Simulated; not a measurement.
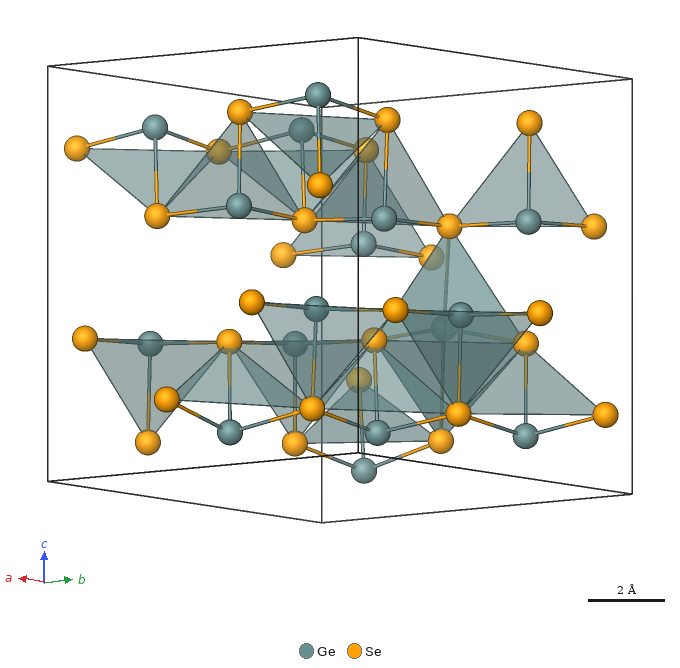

The structure as given in the input (polyhedral view of the cell of the calculation, seen at an oblique angle; polyhedra are completed across the faces of the cell). An atom can appear more than once, as a periodic image.

## Geometry relaxation of Ge15Se16 (charge −2) (part 1 of 3)

- system: Ge15Se16 (defect cell, 31 atoms in the cell, total charge −2)
- method: DFT PBE, scalar-relativistic, plane waves, PAW, spin-polarised

The structure derives from a Materials Project entry. It belongs to a series of runs on one base structure; here: Ge vacancy (site c), charge -2, atoms relaxed at the host's cell, started again with a moment of 2 μB.

**Input file**
```yaml
crystal:
  lattice:
    - [0.0, 7.7594304091, -4.5342500442]
    - [0.0, -7.7594304091, -4.5342500442]
    - [-11.1941425877, 0.0, 0.0]
  atoms:
    - { symbol: Ge, position: [0.4869226001, 0.365112248, 0.8718369009] }
    - { symbol: Ge, position: [-0.009887752, 0.8619226001, 0.8718369009] }
    - { symbol: Ge, position: [0.7509822603, 0.1259822603, 0.8686295677] }
    - { symbol: Ge, position: [1.0072456468, 0.1427474991, 0.1148770453] }
    - { symbol: Ge, position: [0.2401816252, 0.868540298, 0.1250034373] }
    - { symbol: Ge, position: [0.7677474991, 0.3822456468, 0.1148770453] }
    - { symbol: Ge, position: [0.493540298, 0.6151816252, 0.1250034373] }
    - { symbol: Ge, position: [0.1308392137, 0.2501748564, 0.6412086221] }
    - { symbol: Ge, position: [0.372621522, -0.0056737466, 0.6193580921] }
    - { symbol: Ge, position: [0.8751748564, 0.5058392137, 0.6412086221] }
    - { symbol: Ge, position: [0.6193262534, 0.747621522, 0.6193580921] }
    - { symbol: Ge, position: [0.1585865398, 0.5335865398, 0.4162403471] }
    - { symbol: Ge, position: [0.3780226925, 0.2478807718, 0.3758927232] }
    - { symbol: Ge, position: [0.8728807718, 0.7530226925, 0.3758927232] }
    - { symbol: Ge, position: [0.6205637156, 0.9955637156, 0.3695017837] }
    - { symbol: Se, position: [0.0742259403, 0.4492259403, 0.1588907] }
    - { symbol: Se, position: [0.3139635181, 0.1905170745, 0.1466500223] }
    - { symbol: Se, position: [0.8155170745, 0.6889635181, 0.1466500223] }
    - { symbol: Se, position: [0.5549596713, 0.9299596713, 0.1432006309] }
    - { symbol: Se, position: [0.1803330537, 0.3020781291, 0.8585653413], spin: 0.667 }
    - { symbol: Se, position: [0.4355647128, 0.053420833, 0.8467201951] }
    - { symbol: Se, position: [0.9270781291, 0.5553330537, 0.8585653413], spin: 0.667 }
    - { symbol: Se, position: [0.678420833, 0.8105647128, 0.8467201951] }
    - { symbol: Se, position: [0.93360871, 0.061726341, 0.3461401475] }
    - { symbol: Se, position: [0.1959264496, 0.830275426, 0.3546546475] }
    - { symbol: Se, position: [0.686726341, 0.30860871, 0.3461401475] }
    - { symbol: Se, position: [0.455275426, 0.5709264496, 0.3546546475] }
    - { symbol: Se, position: [0.3092564964, 0.6842564964, 0.6359535779], spin: 0.667 }
    - { symbol: Se, position: [0.5522160125, 0.4322435011, 0.6438130389] }
    - { symbol: Se, position: [0.0572435011, 0.9272160125, 0.6438130389] }
    - { symbol: Se, position: [0.8127789019, 0.1877789019, 0.644804911] }
  host:
    lattice:
      - [11.1941425877, 0.0, 0.0]
      - [0.0, 3.8797152046, 0.0]
      - [0.0, 0.0, 4.5342500442]
    atoms:
      - { symbol: Ge, position: [0.1266619454, 0.25, 0.1206850278] }
      - { symbol: Ge, position: [0.8733380546, 0.75, 0.8793149722] }
      - { symbol: Ge, position: [0.3733380546, 0.75, 0.6206850278] }
      - { symbol: Ge, position: [0.6266619454, 0.25, 0.3793149722] }
      - { symbol: Se, position: [0.8525597364, 0.25, 0.4993368477] }
      - { symbol: Se, position: [0.1474402636, 0.75, 0.5006631523] }
      - { symbol: Se, position: [0.6474402636, 0.75, -0.0006631523] }
      - { symbol: Se, position: [0.3525597364, 0.25, 1.0006631523] }
total_charge: -2
basis:
  ecutwfc: 420
  xc_grid: 2
kpoints:
  mp_grid: { grid: [2, 2, 2], shift: [0.5, 0.5, 0.5] }
hamiltonian:
  xc: pbe
scf:
  occupations: { method: gaussian, width: 0.01 }
output:
  forces: true
  stress: false
  eigenvalues: true
  populations: true
  charged_corrections:
    defect_position: [0.25215749, 0.62715749, 0.87333805]
    epsilon: [[18.0728, 0.0, 0.0], [0.0, 27.6397, 0.0], [0.0, 0.0, 21.1788]]
  write_density: true
  write_potential: true
  elf: true
  volumetric_format: npy
magnetization:
  spin_polarized: true
relax:
  adjacent_minimum: "off"
  f_tol: 0.025
  max_steps: 45
```

Run on 4 threads of Intel Xeon @ 2.50GHz (Skylake/Cascade Lake), 32 GiB of memory available, shared host.

Launched with:
```bash
dft run input.yaml --threads 4 --pin off --max-ram 10240MiB --backend cpu --events-out ev --progress --plain --runs-dir out
```

**Log**
```
Engine: dft, x86_64-unknown-linux-gnu
Pseudopotentials: kind: paw
Pseudopotential: Ge, paw, valence charge 14, recommended cutoff 420 eV (normal), Ge.paw
Pseudopotential: Se, paw, valence charge 16, recommended cutoff 420 eV (normal), Se.paw
Functional definition: PBE
  parameter kappa = 0.804
  parameter beta = 0.06672455060314922
  exchange = pbe_x(kappa = kappa, mu = beta*pi^2/3)
  correlation = pbe_c(beta = beta)
Crystal: 31 atoms, lattice volume = 787.691 Å³
Basis set: ecut = 420 eV, 15331 PW (Γ), exchange–correlation on 128×128×150 points (8 copies of the dense FFT grid, shifted against one another)
Bands: 283, of which v1, the nominal top of the filled ones, is band 234 counted from 1 (233 counted from 0)
Symmetry: 2 space group operations
Space group: Cm (ITA 8), of the structure as read, at distance tolerance 9.2e-5 Å
Magnetic group: BNS 8.32 (UNI 39), of the structure as read, at distance tolerance 9.2e-5 Å
k-points: 3 of 8 (time reversal used)
Non-local potential: Ge, projectors of the file, l = 0: 2, l = 1: 2, l = 2: 3, l = 3: 1
Non-local potential: Se, projectors of the file, l = 0: 2, l = 1: 2, l = 2: 3, l = 3: 1
PAW form: soft (Blöchl's): semilocal exchange-correlation on the pseudo side does not see the compensation charge
PAW one-centre angular grid: Ge, 590 points (default); XC on 64 Gauss nodes
PAW one-centre angular grid: Se, 590 points (default); XC on 64 Gauss nodes
Initial density: superposition of atomic densities (chi_scale 0.1, normalization cell)
Starting moments: Σ|m| = 2.001 μB on 3 of 31 sites
Initial wavefunctions: pseudopotential atomic-orbital guess
Functional: x = pbe(κ = 0.804, μ = 0.2195149727645171), c = pbe(β = 0.06672455060314922)
iter 1 solved again at ethr=1.72e-3 eV; its pass at ethr=3.10e-3 eV (dr2=8.06e0 eV) is discarded
SCF iter   1: F=—  HF=-151923.629069 eV  |F-HF|=—  |Δ(HF+E_count)|=         —  Δρ=2.32e-2 (↑2.32e-2 ↓2.06e-2)  dr2=8.11e0  dr2_m=1.91e0  M=0.000 μB ∫|m|=0.238 μB  β_m=0.30  ethr=1.72e-3  ⟨swp⟩=1.3  Hψ=7854  notcnv=0
preconditioner: auto → Resta (q_TF=auto, 2.502 Å⁻¹)  ε∞=2.7  [insulator: Δε(μ)=1.485 eV  Ē_g=17.853 eV  σ=0.010 eV  W_gap=1.00  n_scr=224 (ndim 8)  ℏωp=23.2 eV  f_vac=0.021  D(μ)=0.00/eV (n_scr^D=0)  ε∞_Penn≈2.7]
spin=Collinear: Resta preconditioning applied to the charge; magnetization (m = ρ↑ − ρ↓) channel mixes plain (no charge-response kernel on spin).
SCF iter   2: F=—  HF=-151922.197487 eV  |F-HF|=—  |Δ(HF+E_count)|=    1.43e0  Δρ=1.60e-2 (↑1.60e-2 ↓1.40e-2)  dr2=2.89e0  dr2_m=9.41e-1  M=0.000 μB ∫|m|=0.191 μB  β_m=0.30  ethr=1.72e-3  ⟨swp⟩=2.0  Hψ=1992  notcnv=0
SCF iter   3: F=—  HF=-151921.600028 eV  |F-HF|=—  |Δ(HF+E_count)|=   5.97e-1  Δρ=9.28e-3 (↑9.28e-3 ↓8.33e-3)  dr2=3.35e-1  dr2_m=4.62e-1  M=0.000 μB ∫|m|=0.154 μB  β_m=0.30  ethr=6.17e-4  ⟨swp⟩=2.7  Hψ=2673  notcnv=0  defer=250
SCF iter   4: F=—  HF=-151921.587751 eV  |F-HF|=—  |Δ(HF+E_count)|=   1.23e-2  Δρ=5.86e-3 (↑5.86e-3 ↓5.67e-3)  dr2=4.47e-2  dr2_m=2.28e-1  M=0.000 μB ∫|m|=0.118 μB  β_m=0.30  ethr=7.16e-5  ⟨swp⟩=2.0  Hψ=2416  notcnv=0  defer=250
SCF iter   5: F=—  HF=-151921.610149 eV  |F-HF|=—  |Δ(HF+E_count)|=   2.24e-2  Δρ=3.99e-3 (↑3.94e-3 ↓3.99e-3)  dr2=6.51e-3  dr2_m=1.12e-1  M=0.000 μB ∫|m|=0.092 μB  β_m=0.30  ethr=9.55e-6  ⟨swp⟩=3.3  Hψ=2478  notcnv=0  defer=250
SCF iter   6: F=—  HF=-151921.617568 eV  |F-HF|=—  |Δ(HF+E_count)|=   7.42e-3  Δρ=2.78e-3 (↑2.77e-3 ↓2.78e-3)  dr2=1.42e-3  dr2_m=5.53e-2  M=0.000 μB ∫|m|=0.071 μB  β_m=0.30  ethr=1.39e-6  ⟨swp⟩=2.5  Hψ=2966  notcnv=0  defer=250
SCF iter   7: F=—  HF=-151921.621889 eV  |F-HF|=—  |Δ(HF+E_count)|=   4.32e-3  Δρ=1.95e-3 (↑1.95e-3 ↓1.95e-3)  dr2=3.82e-4  dr2_m=2.73e-2  M=0.000 μB ∫|m|=0.056 μB  β_m=0.30  ethr=3.03e-7  ⟨swp⟩=2.0  Hψ=2498  notcnv=0  defer=250
Mixer restart at iter 7: flushing history
spin-set hold released at iteration 7 (site moments contracting): the magnetisation degrees of freedom join the quasi-Newton model from the next iteration; the mixer history was flushed
SCF iter   8: F=—  HF=-151921.623861 eV  |F-HF|=—  |Δ(HF+E_count)|=   1.97e-3  Δρ=1.37e-3 (↑1.37e-3 ↓1.37e-3)  dr2=2.02e-4  dr2_m=1.35e-2  M=0.000 μB ∫|m|=0.044 μB  β_m=0.65  ethr=8.17e-8  ⟨swp⟩=2.0  Hψ=2159  notcnv=0  defer=250
SCF iter   9: F=—  HF=-151921.626132 eV  |F-HF|=—  |Δ(HF+E_count)|=   2.27e-3  Δρ=5.46e-5 (↑5.46e-5 ↓3.82e-5)  dr2=2.96e-5  dr2_m=1.24e-5  M=0.000 μB ∫|m|=0.009 μB  β_m=0.64  ethr=4.32e-8  ⟨swp⟩=2.0  Hψ=2480  notcnv=0  defer=250
SCF iter  10: F=—  HF=-151921.626143 eV  |F-HF|=—  |Δ(HF+E_count)|=   1.15e-5  Δρ=2.81e-5 (↑2.22e-5 ↓2.81e-5)  dr2=9.09e-6  dr2_m=3.75e-6  M=0.000 μB ∫|m|=0.006 μB  β_m=0.67  ethr=3.34e-9  ⟨swp⟩=14.3  Hψ=15430  notcnv=0
SCF iter  11: F=—  HF=-151921.626150 eV  |F-HF|=—  |Δ(HF+E_count)|=   6.97e-6  Δρ=1.46e-5 (↑1.46e-5 ↓1.16e-5)  dr2=3.37e-6  dr2_m=1.02e-6  M=0.000 μB ∫|m|=0.003 μB  β_m=0.82  ethr=1.94e-9  ⟨swp⟩=9.7  Hψ=13470  notcnv=0
SCF iter  12: F=—  HF=-151921.626154 eV  |F-HF|=—  |Δ(HF+E_count)|=   4.13e-6  Δρ=7.47e-6 (↑7.47e-6 ↓6.62e-6)  dr2=4.89e-6  dr2_m=1.71e-7  M=0.000 μB ∫|m|=0.001 μB  β_m=0.62  ethr=7.21e-10  ⟨swp⟩=9.0  Hψ=12068  notcnv=0
SCF iter  13: F=-151921.626154 eV  HF=-151921.626154 eV  |F-HF|=1.34e-8  |Δ(HF+E_count)|=   1.41e-7  Δρ=1.78e-6 (↑1.78e-6 ↓1.64e-6)  dr2=1.42e-7  dr2_m=1.11e-8  M=0.000 μB ∫|m|=0.000 μB  ethr=7.21e-10  ⟨swp⟩=8.0  Hψ=9877  notcnv=0
WARN: the starting moments were not kept: the SCF closed with an absolute magnetisation of 4.6e-4 μB, where they sum to 2.001 μB in size (3 sites). That is at most 0.1 of that sum. Measured as dr2_m measures the in/out step, that magnetisation stands 3.1e-9 eV from none, at or under the dr2_threshold of 1.6e-5 eV: it is no larger than a step whose dr2_m would equal this threshold. The system may hold no moment; this SCF shows only that its start led to no more than that. To try another start: raise the starting moments (crystal.atoms[].spin, magnetization.per_species, magnetization.initial_magnetization, or on a non-collinear deck that types none of these the spinor_matrix: blocks that start its atoms; where the total moment is fixed, keep their sum and leave initial_magnetization as it is; typed ones take the place of any that the run laid by itself, positive ones on a crystal's lanthanoids without a Hubbard term where scf.initial_density.shell_occupations: [] is typed) or, if the notice of its spin-set hold's release reads "site moments contracting" or "site moments show no strong build", lengthen the hold (scf.mixing.spin_hold: { on: { confirm: 4 } }). Each may lead to a state that holds a moment. A second SCF, from the converged charge density, with the starting moments and any scf.initial_density.shell_occupations laid on it anew, would have followed, and was not run: the deck does not ask for one (magnetization.retry_lost_moments is false, the default). To let it run, set magnetization.retry_lost_moments: true and run the deck again, where that key's refused combinations let it; where memory then withholds it, that run's warning says so.
SCF 1 converged in 13 iterations: F = -151921.626154 eV  dr2 = 1.42e-7
  greatest PAW one-centre occupation: 1.000 electrons in one spin orbital (limit 2), on the Se atom at site 27 (counted from 0), in its partial waves of l = 2
relax step   1: F+E_penalty+E_count = -151921.62615407 eV  Δ(F+E_penalty+E_count) = +0.000e0 eV  max|allowed force component| = 1.159e-2 eV/Å  Δτ_max = 0.0000 Å  (13 SCF iters, dr2 threshold 1.56e-5 eV, accepted)
Initial density: handed on by an earlier stage of this run
Starting moments: Σ|m| = 2.001 μB on 3 of 31 sites; this step starts from the density that it was given
Initial wavefunctions: those handed on with the density
iter 1 solved again at ethr=3.05e-11 eV; its pass at ethr=3.10e-3 eV (dr2=1.43e-7 eV) is discarded
SCF iter   1: F=—  HF=-151921.626154 eV  |F-HF|=—  |Δ(HF+E_count)|=         —  Δρ=1.78e-6 (↑1.78e-6 ↓1.64e-6)  dr2=1.42e-7  dr2_m=1.11e-8  M=0.000 μB ∫|m|=0.000 μB  β_m=0.30  ethr=3.05e-11  ⟨swp⟩=1.0  Hψ=3960  notcnv=0
preconditioner: auto → Resta (q_TF=auto, 2.502 Å⁻¹)  ε∞=4.3  [insulator: Δε(μ)=1.279 eV  Ē_g=9.161 eV  σ=0.010 eV  W_gap=1.00  n_scr=224 (ndim 8)  ℏωp=16.6 eV  f_vac=0.029  D(μ)=0.00/eV (n_scr^D=0)  ε∞_Penn≈4.3]
spin=Collinear: Resta preconditioning applied to the charge; magnetization (m = ρ↑ − ρ↓) channel mixes plain (no charge-response kernel on spin).
iter 2 did not close the SCF: its close was put off for a magnetic moment that had not settled (scf_convergence_deferred on its scf_iter line)
SCF iter   2: F=-151921.626154 eV  HF=-151921.626154 eV  |F-HF|=7.66e-8  |Δ(HF+E_count)|=   2.62e-8  Δρ=1.32e-6 (↑1.32e-6 ↓1.23e-6)  dr2=4.30e-8  dr2_m=7.22e-9  M=0.000 μB ∫|m|=0.000 μB  β_m=0.47  ethr=2.14e-11  ⟨swp⟩=5.0  Hψ=8311  notcnv=0
iter 3 did not close the SCF: its close was put off for a magnetic moment that had not settled (scf_convergence_deferred on its scf_iter line)
SCF iter   3: F=-151921.626154 eV  HF=-151921.626154 eV  |F-HF|=3.58e-8  |Δ(HF+E_count)|=   6.45e-8  Δρ=7.20e-7 (↑7.20e-7 ↓7.04e-7)  dr2=1.30e-8  dr2_m=2.14e-9  M=0.000 μB ∫|m|=0.000 μB  β_m=0.74  ethr=9.19e-12  ⟨swp⟩=5.7  Hψ=8315  notcnv=0
SCF iter   4: F=-151921.626154 eV  HF=-151921.626154 eV  |F-HF|=4.07e-10  |Δ(HF+E_count)|=   4.27e-8  Δρ=1.08e-7 (↑8.96e-8 ↓1.08e-7)  dr2=6.14e-10  dr2_m=2.86e-11  M=0.000 μB ∫|m|=0.000 μB  ethr=2.78e-12  ⟨swp⟩=6.0  Hψ=8700  notcnv=0
the starting moments were not kept: the SCF closed with an absolute magnetisation of 2.2e-5 μB, where they sum to 2.001 μB in size (3 sites). That is at most 0.1 of that sum. Measured as dr2_m measures the in/out step, that magnetisation stands 8.3e-12 eV from none, at or under the dr2_threshold of 1.0e-7 eV: it is no larger than a step whose dr2_m would equal this threshold.
SCF 2 converged in 4 iterations: F = -151921.626154 eV  dr2 = 6.14e-10
relax step   2: F+E_penalty+E_count = -151921.62615419 eV  Δ(F+E_penalty+E_count) = -1.204e-7 eV  max|allowed force component| = 1.154e-2 eV/Å  Δτ_max = 0.0000 Å  (4 SCF iters, accepted)
```

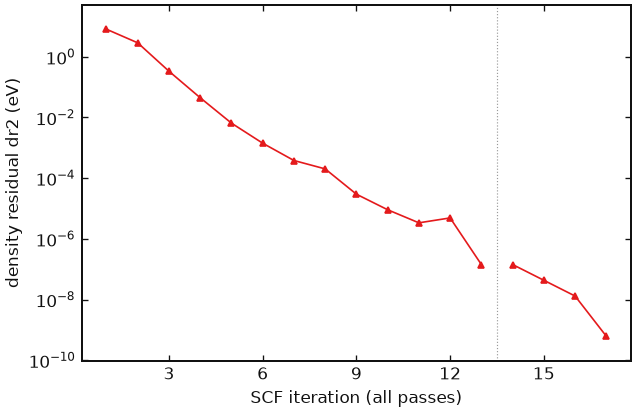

Convergence of the self-consistent field: density residual dr2 against the SCF iteration. The dotted lines part the SCF passes of the relaxation: geometry steps, rejected trials and re-solves on a re-selected basis. The passes take 13 and 4 iterations.

```
SCF converged after 4 iterations
Magnetization: 0.0000 μB (234.0000 up, 234.0000 down)
Absolute magnetization: 0.0000 μB (∫|ρ↑−ρ↓|, with the PAW one-centre terms)
Spin contamination: 0.0000 ħ² per cell (⟨S²⟩ above its minimum at these occupations)
```

Timing: the PBE relaxation behind this (31 atoms in its input) took 2.7 min of wall time on 4 threads of Intel Xeon Platinum 8259CL (Skylake/Cascade Lake). The machine was shared, and the program was a development build.
